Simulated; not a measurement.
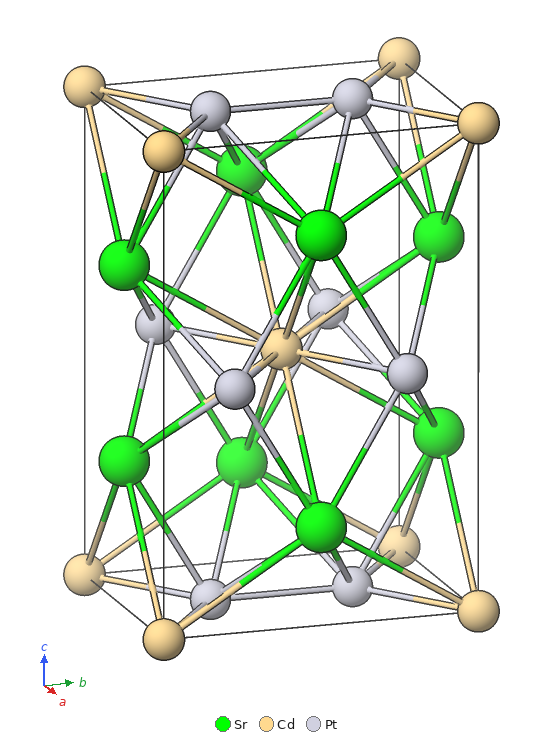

Ball-and-stick model, viewed slightly off an axis. The conventional unit cell is outlined; an atom on or near a face, edge or corner is repeated at each equivalent position.

Sr2CdPt2, space group Immm (No. 71), a = 4.581 Å, b = 6.031 Å, c = 9.226 Å, α = 90.00°, β = 90.00°, γ = 90.00°. Its origin is a measured structure from the Crystallography Open Database. Earlier steps of the study may have refined or changed the cell and positions. A calculation with the program used it as input.

This one geometry was computed with an electronic-structure code (DFT, plane waves, PAW) at three levels of theory: r2SCAN, PBEsol and PBE.

Which level gives the highest pressure at this volume, and what does that say about its equilibrium volume?

Highest: PBE (0.0 GPa), which points to the largest equilibrium volume. Lowest, with the smallest volume: PBEsol (-3.5 GPa). Levels within 0.5 GPa of each other can't be told apart.

How does the band gap change with the level of theory?

All levels give a metal.

Collect the results in a table.

| level | cutoff (eV) | k-mesh of the run's cell | gap (eV) | pressure (GPa) |
| --- | --- | --- | --- | --- |
| r2SCAN | 500 | 10×10×10 | metal | -1.6 |
| PBEsol | 420 | 10×10×10 | metal | -3.5 |
| PBE | 420 | 10×10×10 | metal | 0.0 |

Gaps are taken on the k-mesh, the band path or extra points of each run.

Wall time of the runs with 5 atoms in the input: PBEsol single point, 3.7 min; PBE single point, 3.8 min; r2SCAN single point, 6.4 min. They ran on one thread (processor not recorded). This isn't a like-for-like benchmark. The program was a development build.
